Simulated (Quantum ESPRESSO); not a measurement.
**Relaxation of cell and atoms of AlN (part 2 of 2)**

Continued. System: AlN (2 atoms in the cell). Method: Kohn-Sham DFT of a periodic cell, PBE, SSSP 1.3 efficiency PBE, no spin polarisation (Quantum ESPRESSO 7.5); cutoff 938.79 eV, 10×10×10 k-mesh, fermi-dirac of 0.05 eV. The structure derives from a Materials Project entry.

Geometry of the input (Å; fractional positions):
```
0.0000  2.1840  2.1840
2.1840  0.0000  2.1840
2.1840  2.1840  0.0000
Al 0.0000  0.0000  0.0000
N  0.2500  0.2500  0.2500
```

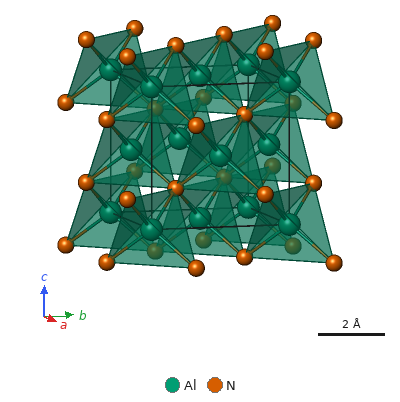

**Figure 1.** The structure as given in the input (polyhedral view of the cell 4 times as large as that of the calculation, set on its symmetry axes, seen slightly off an axis; polyhedra are completed across the faces of the cell). An atom can appear more than once, as a periodic image.

### Log, continued
```
     iteration #  9     ecut=    69.00 Ry     beta= 0.50
     Davidson diagonalization with overlap
     ethr =  1.45E-08,  avg # of iterations =  1.7

     total energy              =     -59.89408603 Ry
     estimated scf accuracy    <       0.00000073 Ry

     iteration # 10     ecut=    69.00 Ry     beta= 0.50
     Davidson diagonalization with overlap
     ethr =  9.09E-09,  avg # of iterations =  1.0

     total energy              =     -59.89408593 Ry
     estimated scf accuracy    <       0.00000052 Ry

[... 51 further cycles ...]
     iteration # 10     ecut=    69.00 Ry     beta= 0.50
     Davidson diagonalization with overlap
     ethr =  4.65E-09,  avg # of iterations =  1.6

     total energy              =     -59.87943778 Ry
     estimated scf accuracy    <       0.00000018 Ry

     iteration # 11     ecut=    69.00 Ry     beta= 0.50
     Davidson diagonalization with overlap
     ethr =  2.26E-09,  avg # of iterations =  2.1

     total energy              =     -59.87943784 Ry
     estimated scf accuracy    <       0.00000003 Ry

     iteration # 12     ecut=    69.00 Ry     beta= 0.50
     Davidson diagonalization with overlap
     ethr =  3.56E-10,  avg # of iterations =  2.7

     total energy              =     -59.87943787 Ry
     estimated scf accuracy    <       0.00000010 Ry

     iteration # 13     ecut=    69.00 Ry     beta= 0.50
     Davidson diagonalization with overlap
     ethr =  3.56E-10,  avg # of iterations =  1.0

     total energy              =     -59.87943785 Ry
     estimated scf accuracy    <       0.00000007 Ry

     iteration # 14     ecut=    69.00 Ry     beta= 0.50
     Davidson diagonalization with overlap
     ethr =  3.56E-10,  avg # of iterations =  1.0

     total energy              =     -59.87943785 Ry
     estimated scf accuracy    <       0.00000003 Ry

     iteration # 15     ecut=    69.00 Ry     beta= 0.50
     Davidson diagonalization with overlap
     ethr =  3.39E-10,  avg # of iterations =  1.0

     total energy              =     -59.87943785 Ry
     estimated scf accuracy    <       0.00000002 Ry

     iteration # 16     ecut=    69.00 Ry     beta= 0.50
     Davidson diagonalization with overlap
     ethr =  1.89E-10,  avg # of iterations =  1.0

     total energy              =     -59.87943785 Ry
     estimated scf accuracy    <          3.8E-09 Ry

     iteration # 17     ecut=    69.00 Ry     beta= 0.50
     Davidson diagonalization with overlap
     ethr =  4.72E-11,  avg # of iterations =  1.7

     total energy              =     -59.87943785 Ry
     estimated scf accuracy    <          7.0E-10 Ry

     iteration # 18     ecut=    69.00 Ry     beta= 0.50
     Davidson diagonalization with overlap
     ethr =  8.74E-12,  avg # of iterations =  1.1

     total energy              =     -59.87943785 Ry
     estimated scf accuracy    <          1.3E-10 Ry

     iteration # 19     ecut=    69.00 Ry     beta= 0.50
     Davidson diagonalization with overlap
     ethr =  1.57E-12,  avg # of iterations =  2.0

     End of self-consistent calculation

          k = 0.0000 0.0000 0.0000 (  1243 PWs)   bands (ev):

    -7.5885   7.9721   7.9721   7.9721  13.0611  21.5240  21.5240  21.5240
    26.4430

          k = 0.0730 0.0730-0.0730 (  1249 PWs)   bands (ev):

    -7.4249   7.1559   7.9198   7.9198  13.6969  21.1290  21.6686  21.6686
    25.1246

          k = 0.1460 0.1460-0.1460 (  1242 PWs)   bands (ev):

    -6.9571   5.4695   7.7893   7.7893  14.8124  20.2899  21.4989  21.4989
    24.6494

          k = 0.2190 0.2190-0.2190 (  1245 PWs)   bands (ev):

    -6.2696   3.6908   7.6393   7.6393  15.6554  19.4414  20.6661  20.6661
    25.9092

          k = 0.2921 0.2921-0.2921 (  1251 PWs)   bands (ev):

    -5.5670   2.2706   7.5259   7.5259  16.1060  18.7839  19.9833  19.9833
    26.9204

          k =-0.3651-0.3651 0.3651 (  1224 PWs)   bands (ev):

    -5.2401   1.6955   7.4844   7.4844  16.2529  18.5189  19.7396  19.7396
    27.3097

          k = 0.1460 0.0000-0.0000 (  1247 PWs)   bands (ev):

    -7.3706   7.1933   7.7541   7.7541  13.8801  20.9053  21.8291  21.8291
    23.2527

          k = 0.2190 0.0730-0.0730 (  1245 PWs)   bands (ev):

    -7.0044   5.9456   7.5394   7.6554  14.7273  20.3186  21.1144  21.9909
    22.9004

          k = 0.2921 0.1460-0.1460 (  1243 PWs)   bands (ev):

    -6.3874   4.2883   7.3620   7.4766  15.5214  19.2925  20.4917  21.4979
    24.0210

          k = 0.3651 0.2190-0.2190 (  1242 PWs)   bands (ev):

    -5.6749   2.7918   7.2255   7.2824  16.0405  18.2108  20.5786  20.7354
    25.4661

          k =-0.2921-0.4381 0.4381 (  1223 PWs)   bands (ev):

    -5.1906   1.9278   7.0016   7.3229  16.4834  17.4740  20.2145  20.7005
    27.0492

          k =-0.2190-0.3651 0.3651 (  1226 PWs)   bands (ev):

    -5.3010   2.1165   6.8837   7.4687  16.6132  17.5157  20.1189  20.7401
    27.5788

          k =-0.1460-0.2921 0.2921 (  1247 PWs)   bands (ev):

    -5.9094   3.2451   6.9187   7.6729  16.1764  18.5122  20.5104  20.6829
    25.2718

          k =-0.0730-0.2190 0.2190 (  1240 PWs)   bands (ev):

    -6.6159   4.8137   7.1242   7.8635  15.4516  19.8344  20.7079  21.3579
    23.5773

          k = 0.0000-0.1460 0.1460 (  1249 PWs)   bands (ev):

    -7.1597   6.3021   7.5050   7.9619  14.4538  20.7195  21.3752  21.8911
    23.3880

          k = 0.2921 0.0000-0.0000 (  1251 PWs)   bands (ev):

    -6.7497   5.7368   7.2315   7.2315  14.7813  19.6798  20.5117  22.6107
    22.6107

          k = 0.3651 0.0730-0.0730 (  1248 PWs)   bands (ev):

    -6.2364   4.6677   6.9429   6.9851  14.7286  19.1219  20.1599  22.6970
    23.4006

          k = 0.4381 0.1460-0.1460 (  1244 PWs)   bands (ev):

    -5.5844   3.4337   6.4822   6.8771  14.7432  18.7392  20.4875  22.1330
    24.3461

          k =-0.2190-0.5111 0.5111 (  1233 PWs)   bands (ev):

    -5.0442   2.5426   5.9749   6.9362  14.9942  18.3517  21.1838  21.4757
    25.3410

          k =-0.1460-0.4381 0.4381 (  1228 PWs)   bands (ev):

    -4.9582   2.4190   5.6396   7.1458  15.5689  18.0357  21.0535  21.3288
    26.7912

          k =-0.0730-0.3651 0.3651 (  1232 PWs)   bands (ev):

    -5.3943   3.0890   5.6491   7.4438  16.3061  17.9286  20.8157  20.9712
    25.3645

          k = 0.0000-0.2921 0.2921 (  1241 PWs)   bands (ev):

    -6.0441   4.0325   6.1771   7.7241  16.2677  18.6811  20.3555  21.1806
    23.8330

          k = 0.4381-0.0000 0.0000 (  1258 PWs)   bands (ev):

    -5.8447   4.3256   6.6613   6.6613  13.6140  18.3240  21.0006  23.6121
    23.6121

          k = 0.5111 0.0730-0.0730 (  1240 PWs)   bands (ev):

    -5.3092   3.6191   6.1686   6.4902  13.1026  18.1474  21.4646  23.6493
    24.2420

          k =-0.1460-0.5841 0.5841 (  1226 PWs)   bands (ev):

    -4.8241   3.1283   5.2556   6.5144  13.3240  18.5605  21.7188  23.0906
    24.5948

          k =-0.0730-0.5111 0.5111 (  1230 PWs)   bands (ev):

    -4.6484   3.1244   4.4291   6.7283  14.0245  18.8865  21.8749  22.3938
    24.9780

          k = 0.0000-0.4381 0.4381 (  1220 PWs)   bands (ev):

    -4.8932   3.1992   4.5155   7.0759  15.0902  18.6503  21.3161  21.6841
    26.5283

          k = 0.5841 0.0000-0.0000 (  1238 PWs)   bands (ev):

    -4.9312   3.2204   6.2470   6.2470  11.9768  17.4716  22.5626  24.5289
    24.5289

          k =-0.0730-0.6571 0.6571 (  1239 PWs)   bands (ev):

    -4.6061   2.9727   5.6522   6.2080  11.9544  17.6261  22.8754  24.4262
    24.6762

          k = 0.0000-0.5841 0.5841 (  1248 PWs)   bands (ev):

    -4.4988   3.2300   4.5421   6.3821  12.7820  18.4316  22.6551  23.6295
    24.3685

          k =-0.7301 0.0000 0.0000 (  1234 PWs)   bands (ev):

    -4.5109   2.7616   6.0978   6.0978  11.3341  17.1801  23.3057  24.9263
    24.9263

          k = 0.2921 0.1460 0.0000 (  1251 PWs)   bands (ev):

    -6.5626   5.0417   6.9134   7.6049  15.2880  19.8703  20.0017  22.1651
    23.0270

          k = 0.3651 0.2190-0.0730 (  1243 PWs)   bands (ev):

    -5.9221   3.7999   6.4269   7.4159  15.7064  18.7459  20.2267  21.5927
    24.1264

          k =-0.2921-0.4381 0.5841 (  1238 PWs)   bands (ev):

    -5.2829   2.6703   6.2034   7.1712  15.8810  17.9410  20.7829  21.1642
    25.6244

          k =-0.2190-0.3651 0.5111 (  1230 PWs)   bands (ev):

    -4.9931   2.1969   6.1485   7.0581  15.9350  17.6322  20.8216  21.2707
    26.8852

          k = 0.4381 0.1460 0.0000 (  1248 PWs)   bands (ev):

    -5.7047   3.9714   6.2744   6.8386  14.3032  18.8364  20.3084  22.8987
    23.9482

          k =-0.2190-0.5111 0.6571 (  1233 PWs)   bands (ev):

    -5.1232   3.2557   5.6587   6.5544  14.3064  18.8906  20.5288  22.5563
    24.8354

          k =-0.1460-0.4381 0.5841 (  1232 PWs)   bands (ev):

    -4.7601   2.8479   5.1351   6.5068  14.6195  18.7330  21.1113  22.1598
    25.6011

          k =-0.0730-0.3651 0.5111 (  1230 PWs)   bands (ev):

    -4.8555   2.9776   4.9457   6.7452  15.1190  18.5715  20.9653  21.9139
    26.1651

          k = 0.0000-0.2921 0.4381 (  1228 PWs)   bands (ev):

    -5.3370   3.3888   5.4036   7.1210  15.5978  18.5685  20.3058  21.7705
    24.9108

          k =-0.1460-0.5841 0.7301 (  1236 PWs)   bands (ev):

    -4.8624   3.2571   5.8129   6.0401  12.8192  18.1601  21.8417  23.6208
    24.8582

          k =-0.0730-0.5111 0.6571 (  1225 PWs)   bands (ev):

    -4.5598   3.2778   4.8182   5.9758  13.3167  18.7704  21.8260  22.8752
    25.2902

          k = 0.0000-0.4381 0.5841 (  1234 PWs)   bands (ev):

    -4.5625   3.6958   3.9081   6.2736  14.1518  19.1285  21.5919  22.2185
    25.6234

          k =-0.7301 0.1460 0.0000 (  1230 PWs)   bands (ev):

    -4.4872   2.9984   5.6472   5.6787  12.2588  17.9162  22.9294  23.5503
    25.2547

          k =-0.1460-0.4381 0.7301 (  1219 PWs)   bands (ev):

    -4.7042   3.3577   4.8554   5.9627  14.3454  19.3749  20.4132  22.4955
    25.8260

          k =-0.0730-0.3651 0.6571 (  1228 PWs)   bands (ev):

    -4.5306   3.5544   4.4163   5.6707  14.4114  19.4738  20.9124  22.0099
    26.3746

          k =-0.7301 0.2921 0.0000 (  1232 PWs)   bands (ev):

    -4.4480   3.6717   4.6610   5.1430  13.9079  19.5110  21.3366  21.9233
    26.2142

     the Fermi energy is     9.9951 ev

!    total energy              =     -59.87943785 Ry
     estimated scf accuracy    <          2.2E-13 Ry
     smearing contrib. (-TS)   =      -0.00000000 Ry
     internal energy E=F+TS    =     -59.87943785 Ry

     The total energy is F=E-TS. E is the sum of the following terms:
     one-electron contribution =       0.26520587 Ry
     hartree contribution      =       5.47158632 Ry
     xc contribution           =      -8.39807145 Ry
     ewald contribution        =     -22.51024138 Ry
     one-center paw contrib.   =     -34.70791720 Ry

     convergence has been achieved in  19 iterations

     Forces acting on atoms (cartesian axes, Ry/au):

     atom    1 type  1   force =    -0.00000000    0.00000000    0.00000000
     atom    2 type  2   force =    -0.00000000    0.00000000   -0.00000000

     Total force =     0.000000     Total SCF correction =     0.000000

     Computing stress (Cartesian axis) and pressure

          total   stress  (Ry/bohr**3)                   (kbar)     P=      299.42
   0.00203542  -0.00000000  -0.00000000          299.42       -0.00       -0.00
  -0.00000000   0.00203542  -0.00000000           -0.00      299.42       -0.00
  -0.00000000  -0.00000000   0.00203542           -0.00       -0.00      299.42

=------------------------------------------------------------------------------=
   JOB DONE.
=------------------------------------------------------------------------------=
```

### Results in brief

| quantity | value |
| --- | --- |
| outcome | converged |
| space group (tolerance 0.01 Å) | F-43m (216) |
| electrons treated | 8 |
| free energy | −814.7013 eV |
| Fermi energy | 9.995 eV |
| gap on the k-point mesh | 3.36 eV |
| pressure | 29.94 GPa |
| final volume | 18.92 Å³ |
| largest force (length of the vector) at the end | under 0.001 eV/Å |
| final cell | a = 2.991 Å, b = 2.991 Å, c = 2.991 Å, α = 60.00°, β = 60.00°, γ = 60.00° |
| hardware | 1 thread of Arm Neoverse V1, 24 GiB of memory available, shared host |
| wall time | 94 s |
| peak memory | 0.16 GiB |

### Remarks

The cell is under a pressure of 30 GPa at this level, so it is not at its volume of zero pressure.
